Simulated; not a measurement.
# WSi$_{2}$: a failed or faulty run and its cure

System: WSi$_{2}$ (C222, 9 atoms in the cell).
Method of run A: DFT, PBEsol, plane waves, PAW, no spin polarisation.

The structure derives from a Materials Project entry. Some settings of this run were made unusual or wrong on purpose. Text and figures count atoms from 1; the logs count them from 0 in places.

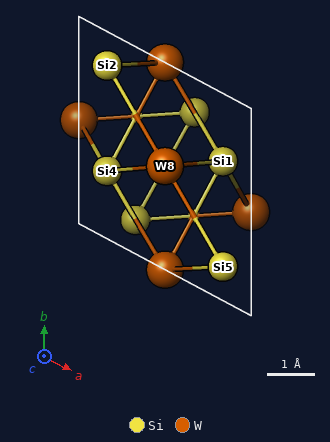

The structure as given in the input (ball-and-stick view of the cell of the calculation, along the c axis; atoms are numbered from 1 in the order of the input). Near neighbours in the crystal (not all of them lie inside the picture): Si has 5 Si at 2.45 to 2.66 Å and 5 W at 2.48 to 2.66 Å; W has 10 Si at 2.48 to 2.66 Å.

### Input file, run A
```yaml
crystal:
  lattice:
    - [4.2328801066, 0.0, 0.0]
    - [-2.1164400533, 3.963007247, 0.0]
    - [0.0, 0.0, 6.6033074698]
  atoms:
    - { symbol: Si, position: [0.8361793875, 0.6723587749, 0.5] }
    - { symbol: Si, position: [0.1638206125, 0.8361793875, 0.8333333333] }
    - { symbol: Si, position: [0.6723587749, 0.8361793875, 0.1666666667] }
    - { symbol: Si, position: [0.1638206125, 0.3276412251, 0.5] }
    - { symbol: Si, position: [0.8361793875, 0.1638206125, 0.8333333333] }
    - { symbol: Si, position: [0.3276412251, 0.1638206125, 0.1666666667] }
    - { symbol: W, position: [0.0, 0.5, 0.1666666667] }
    - { symbol: W, position: [0.5, 0.5, 0.8333333333] }
    - { symbol: W, position: [0.5, 0.0, 0.5] }
basis:
  ecutwfc: "50 eV"
kpoints:
  mp_grid: { grid: [12, 12, 6] }
hamiltonian:
  xc: pbesol
scf:
  occupations: { method: gaussian, width: 0.15 }
  max_iter: 50
output:
  forces: true
  eigenvalues: true
  stress: true
```

Command:
```bash
dft run input.yaml --threads 2 --pin off --max-ram 5120MiB --backend cpu --events-out ev --progress --plain --runs-dir out
```

Hardware: 2 threads of Intel Xeon @ 2.50GHz (Skylake/Cascade Lake), 32 GiB of memory available, shared host.

### Output, shortened to warnings, some set-up lines, iterations and results (run A)
```
Warning: basis.ecutwfc = 50 eV is below the records' recommended 420 eV, and the density's cutoff is lower with it unless basis.ecutrho_ratio is high enough to keep the records' density cutoff: compare with a run at a higher cutoff
Basis set: ecut = 50 eV, 97 PW (Γ), exchange–correlation on 20×24×32 points (8 copies of the dense FFT grid, shifted against one another)
Symmetry: 4 space group operations
k-points: 172 of 864 (time reversal used)
Initial density: superposition of atomic densities (neutral atoms: chi_scale 0, normalization atom), corrected by the library's trained network
[...]
SCF iter   1: F=—  HF=-33973.388107 eV  |F-HF|=—  |Δ(HF+E_count)|=         —  Δρ=5.68e-1  dr2=4.65e2  ethr=1.77e-3  ⟨swp⟩=1.0  Hψ=15326  notcnv=0
SCF iter   2: F=—  HF=-33793.241013 eV  |F-HF|=—  |Δ(HF+E_count)|=    1.80e2  Δρ=4.00e-1  dr2=2.37e2  ethr=1.77e-3  ⟨swp⟩=3.0  Hψ=16268  notcnv=0  defer=436
SCF iter   3: F=—  HF=-33613.324541 eV  |F-HF|=—  |Δ(HF+E_count)|=    1.80e2  Δρ=5.38e-2  dr2=3.85e0  ethr=1.77e-3  ⟨swp⟩=5.9  Hψ=27676  notcnv=0  defer=420
SCF iter   4: F=—  HF=-33610.567101 eV  |F-HF|=—  |Δ(HF+E_count)|=    2.76e0  Δρ=5.74e-3  dr2=2.01e-2  ethr=1.77e-3  ⟨swp⟩=2.9  Hψ=13280  notcnv=0  defer=418
SCF iter   5: F=—  HF=-33610.559145 eV  |F-HF|=—  |Δ(HF+E_count)|=   7.96e-3  Δρ=1.29e-3  dr2=1.20e-3  ethr=3.04e-5  ⟨swp⟩=2.0  Hψ=8833  notcnv=0  defer=417
SCF iter   6: F=—  HF=-33610.558671 eV  |F-HF|=—  |Δ(HF+E_count)|=   4.74e-4  Δρ=6.98e-5  dr2=2.93e-6  ethr=1.82e-6  ⟨swp⟩=2.3  Hψ=9876  notcnv=0  defer=417
SCF iter   7: F=—  HF=-33610.613377 eV  |F-HF|=—  |Δ(HF+E_count)|=   5.47e-2  Δρ=2.65e-4  dr2=1.17e-4  ethr=1.52e-10  ⟨swp⟩=19.6  Hψ=49869  notcnv=0
SCF iter   8: F=—  HF=-33610.613376 eV  |F-HF|=—  |Δ(HF+E_count)|=   1.03e-6  Δρ=2.61e-4  dr2=1.13e-4  ethr=4.44e-9  ⟨swp⟩=1.0  Hψ=6806  notcnv=0
SCF iter   9: F=—  HF=-33610.613346 eV  |F-HF|=—  |Δ(HF+E_count)|=   2.98e-5  Δρ=2.40e-5  dr2=1.33e-6  ethr=4.44e-9  ⟨swp⟩=3.0  Hψ=14001  notcnv=0
SCF iter  10: F=—  HF=-33610.613348 eV  |F-HF|=—  |Δ(HF+E_count)|=   1.07e-6  Δρ=5.56e-5  dr2=5.32e-6  ethr=2.02e-9  ⟨swp⟩=2.0  Hψ=9269  notcnv=0  recentre
SCF iter  11: F=-33610.613346 eV  HF=-33610.613346 eV  |F-HF|=1.61e-9  |Δ(HF+E_count)|=   1.38e-6  Δρ=9.91e-7  dr2=1.90e-9  ethr=1.52e-10  ⟨swp⟩=5.4  Hψ=30234  notcnv=0
SCF 1 converged in 11 iterations: F = -33610.613346 eV  dr2 = 1.90e-9
SCF converged after 11 iterations
Free energy (F): -33610.613346 eV
Harris-Foulkes:  -33610.613346 eV  (|F-HF|=1.61e-9)
Internal energy: -33610.596475 eV  (E = F + TS)
E sigma→0 (E₀):  -33610.604910 eV
Entropy (-TS):   -0.016871 eV (-1.875 meV/atom)
Fermi energy:    23.533840 eV
--- Per-component energies (eV) ---
  E_band       = -47.508545
  E_kinetic    = 1214.085218
  E_local      = -827.345977  (includes V_loc(G=0)·N_el)
  E_nonlocal   = 138.799756
  E_hartree    = 268.878819
  E_xc         = -1039.885668
  E_vxc        = -928.375102  (∫ρ·V_xc dr)
  E_paw        = -28087.414556  (= ΣΔE_a)
  E_vpaw       = -181.600190  (= ΣTr[D̂ρ^β])
  E_aug_tail   = -0.830013  (compensation charges beyond the density's cutoff)
  E_ewald      = -5277.738796
  E_core_change = 0.854740  (= ΣΔE_core)
  E_smearing   = -0.016871  (= −TS)
  E_closure    = -0.000000  (closes the sum)
  Σ components = -33610.613346   (vs F -33610.613346, Δ=0.00e0)
--- Forces (eV/Å), atoms counted from 1 ---
  atom   1  Si     0.00000000    -2.02772253     0.00000000
  atom   2  Si     1.27566023     0.38607986     0.04139416
  atom   3  Si    -1.27566023     0.38607986    -0.04139416
  atom   4  Si    -0.00000000     2.02772253     0.00000000
  atom   5  Si    -1.27566023    -0.38607986     0.04139416
  atom   6  Si     1.27566023    -0.38607986    -0.04139416
  atom   7  W      0.00000000     0.00000000    -2.57842568
  atom   8  W      0.00000000    -0.00000000     2.57842568
  atom   9  W      0.00000000    -0.00000000     0.00000000
  max |Σ_I F_I| component: 3.37e-16 eV/Å
--- Stress (GPa, compression-positive) ---
    -1103.930670       0.000000       0.000000
        0.000000   -1150.288823      -0.000000
        0.000000      -0.000000   -1168.340175
  P = ⅓ Tr σ = -1140.8532 GPa (-11408.532 kbar)
```

**What went wrong, and how is the input to be mended?**

A setting was made wrong on purpose: a cutoff far too low (`basis.ecutwfc`). The plane-wave basis is far from complete, so energies, forces and above all the stress are wrong. The run converged all the same; its numbers are those of the faulty input and shouldn't be used. The program warns: the cutoff is below the recommended one.

A run of the same system that converges differs from this input as follows (lines with − go, lines with + come):
```diff
-  ecutwfc: "50 eV"
+  ecutwfc: 420
-  max_iter: 50
```

### Output, shortened to warnings, some set-up lines, iterations and results (run B)
```
Basis set: ecut = 420 eV, 2173 PW (Γ), exchange–correlation on 60×64×90 points (8 copies of the dense FFT grid, shifted against one another)
Symmetry: 4 space group operations
k-points: 172 of 864 (time reversal used)
Initial density: superposition of atomic densities (neutral atoms: chi_scale 0, normalization atom), corrected by the library's trained network
[...]
SCF iter   1: F=—  HF=-34500.935372 eV  |F-HF|=—  |Δ(HF+E_count)|=         —  Δρ=9.20e-3  dr2=1.13e-1  ethr=1.77e-3  ⟨swp⟩=7.0  Hψ=33365  notcnv=0
SCF iter   2: F=—  HF=-34500.912611 eV  |F-HF|=—  |Δ(HF+E_count)|=   2.28e-2  Δρ=4.30e-3  dr2=1.64e-2  ethr=1.71e-4  ⟨swp⟩=2.0  Hψ=9515  notcnv=0
SCF iter   3: F=—  HF=-34500.908808 eV  |F-HF|=—  |Δ(HF+E_count)|=   3.80e-3  Δρ=1.19e-3  dr2=1.32e-3  ethr=2.49e-5  ⟨swp⟩=2.1  Hψ=8928  notcnv=0
SCF iter   4: F=—  HF=-34500.908525 eV  |F-HF|=—  |Δ(HF+E_count)|=   2.83e-4  Δρ=1.69e-4  dr2=3.61e-5  ethr=2.01e-6  ⟨swp⟩=2.2  Hψ=9954  notcnv=0
SCF iter   5: F=—  HF=-34500.908476 eV  |F-HF|=—  |Δ(HF+E_count)|=   4.93e-5  Δρ=5.85e-5  dr2=9.49e-6  ethr=5.47e-8  ⟨swp⟩=2.1  Hψ=10451  notcnv=0
SCF iter   6: F=—  HF=-34500.908475 eV  |F-HF|=—  |Δ(HF+E_count)|=   1.38e-6  Δρ=1.09e-5  dr2=2.88e-7  ethr=1.44e-8  ⟨swp⟩=2.1  Hψ=8026  notcnv=0
SCF iter   7: F=-34500.908474 eV  HF=-34500.908475 eV  |F-HF|=7.19e-9  |Δ(HF+E_count)|=   5.38e-8  Δρ=1.99e-6  dr2=9.06e-9  ethr=1.52e-10  ⟨swp⟩=10.4  Hψ=30530  notcnv=0
SCF 1 converged in 7 iterations: F = -34500.908474 eV  dr2 = 9.06e-9
SCF converged after 7 iterations
Free energy (F): -34500.908474 eV
Harris-Foulkes:  -34500.908475 eV  (|F-HF|=7.19e-9)
Internal energy: -34500.907427 eV  (E = F + TS)
E sigma→0 (E₀):  -34500.907951 eV
Entropy (-TS):   -0.001048 eV (-0.116 meV/atom)
Fermi energy:    18.899748 eV
--- Per-component energies (eV) ---
  E_band       = -135.750916
  E_kinetic    = 1656.287082
  E_local      = -2655.569334  (includes V_loc(G=0)·N_el)
  E_nonlocal   = 165.589344
  E_hartree    = 1065.121158
  E_xc         = -1149.864005
  E_vxc        = -1031.029991  (∫ρ·V_xc dr)
  E_paw        = -28305.587443  (= ΣΔE_a)
  E_vpaw       = -401.271241  (= ΣTr[D̂ρ^β])
  E_aug_tail   = -0.000174  (compensation charges beyond the density's cutoff)
  E_ewald      = -5277.738796
  E_core_change = 0.854740  (= ΣΔE_core)
  E_smearing   = -0.001048  (= −TS)
  E_closure    = 0.000000  (closes the sum)
  Σ components = -34500.908474   (vs F -34500.908474, Δ=0.00e0)
--- Forces (eV/Å), atoms counted from 1 ---
  atom   1  Si     0.00000000    -0.03988938     0.00000000
  atom   2  Si     0.07887778     0.07772669     0.03119618
  atom   3  Si    -0.07887778     0.07772669    -0.03119618
  atom   4  Si    -0.00000000     0.03988938     0.00000000
  atom   5  Si    -0.07887778    -0.07772669     0.03119618
  atom   6  Si     0.07887778    -0.07772669    -0.03119618
  atom   7  W     -0.00000000     0.00000000    -0.05252941
  atom   8  W      0.00000000    -0.00000000     0.05252941
  atom   9  W     -0.00000000     0.00000000     0.00000000
  max |Σ_I F_I| component: 1.32e-16 eV/Å
--- Stress (GPa, compression-positive) ---
       46.417273      -0.000000      -0.000000
       -0.000000      10.194092       0.000000
       -0.000000       0.000000      12.658352
  P = ⅓ Tr σ = 23.0899 GPa (230.899 kbar)
```

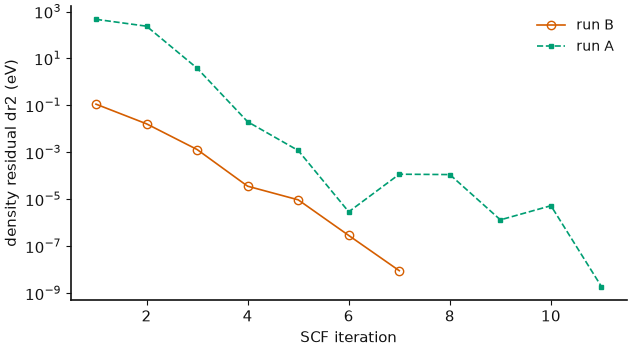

Convergence of the two runs: density residual dr2 against the SCF iteration. Run B takes 7 iterations in all, and run A takes 11.

### The two runs side by side

| quantity | run A | run B |
| --- | --- | --- |
| outcome | converged | converged |
| free energy per atom (eV) | −3734.5126 | −3833.4343 |
| energy per atom, smearing taken to zero (eV) | −3734.5117 | −3833.4342 |
| pressure (GPa) | −1140.85 | 23.09 |
| largest force (eV/Å) | 2.578 | 0.115 |
| SCF iterations | 11 | 7 |
| irreducible k-points | 172 | 172 |
| plane waves at Γ | 97 | 2173 |
| wall time (shared host) | 6.5 s | 29 s |

The free energy of run B is 98921.7 meV per atom lower, which comes mainly from the change of cutoff or grids; a solver setting shouldn't move a converged energy. The pressure goes from −1140.85 to 23.09 GPa. The largest force goes from 2.578 to 0.115 eV/Å. More plane waves can only lower the energy of a fixed Hamiltonian, so the higher cutoff gives the lower value. The lower cutoff gives the lower pressure, as an incomplete plane-wave basis does (Pulay stress). The SCF takes 7 iterations against 11. The plane waves at Γ go from 97 to 2173. On the same kind of shared host run B took about 4.5 times as long.

Notes on run B: Spin–orbit coupling is left out, which matters for W.
